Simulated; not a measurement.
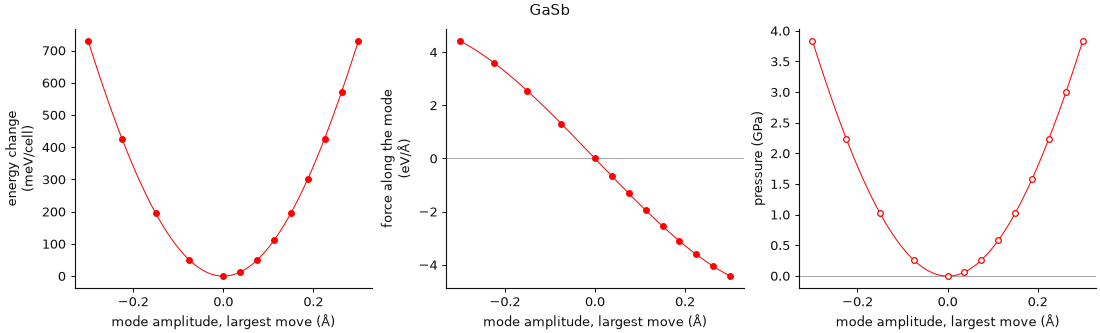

The figure shows the energy change, force along the mode and pressure against mode amplitude for GaSb, space group F-43m (No. 216).

Cell as given: a = 4.394 Å, b = 4.394 Å, c = 4.394 Å, α = 60.00°, β = 60.00°, γ = 60.00°; 2 atoms.

Calculation: a normal mode of the cell frozen into a crystal at growing amplitude, by plane-wave density functional theory with PAW datasets, free energies less that of the undisturbed cell, pressure positive in compression; scalar-relativistic. Level: PBE, no spin polarisation.

```tsv
setting	value
wave cutoff	420 eV
k mesh	16×16×16
occupations	Gaussian
smearing width	0.15 eV
k shift	(0, 0, 0) (mesh steps)
start	relaxed
```

The points at mode amplitude −0.225, −0.075, 0.15 and 0.3 follow from computed ones by symmetry.

Tabulate the plotted points.

| mode amplitude, largest move (Å) | energy change (meV/cell) | force along the mode (eV/Å) | pressure (GPa) |
| --- | --- | --- | --- |
| −0.3000 | 730.0 | 4.42 | 3.836 |
| −0.2250 | 427.0 | 3.61 | 2.241 |
| −0.1500 | 194.9 | 2.54 | 1.022 |
| −0.0750 | 49.6 | 1.31 | 0.259 |
| 0.0000 | 0.0 | 0.00 | −0.003 |
| 0.0375 | 12.5 | −0.66 | 0.062 |
| 0.0750 | 49.6 | −1.31 | 0.259 |
| 0.1125 | 110.7 | −1.94 | 0.580 |
| 0.1500 | 194.9 | −2.54 | 1.022 |
| 0.1875 | 301.0 | −3.10 | 1.580 |
| 0.2250 | 427.0 | −3.61 | 2.241 |
| 0.2625 | 570.9 | −4.05 | 2.994 |
| 0.3000 | 730.0 | −4.42 | 3.836 |

Time and hardware: 9 of the runs behind this (PBE single point; inputs of 2 atoms) took 7.8 to 94 s of wall time each (median 70 s), on 1 to 2 threads of Intel Xeon 6975P-C (Granite Rapids) or Intel Xeon at 2.5 GHz (Skylake/Cascade Lake). Launch command of the longest: `dft run input.yaml --threads 2 --pin off --max-ram 5120MiB --backend cpu --events-out ev --progress --plain --runs-dir out`. The hosts were shared with other jobs. The program was a development build.
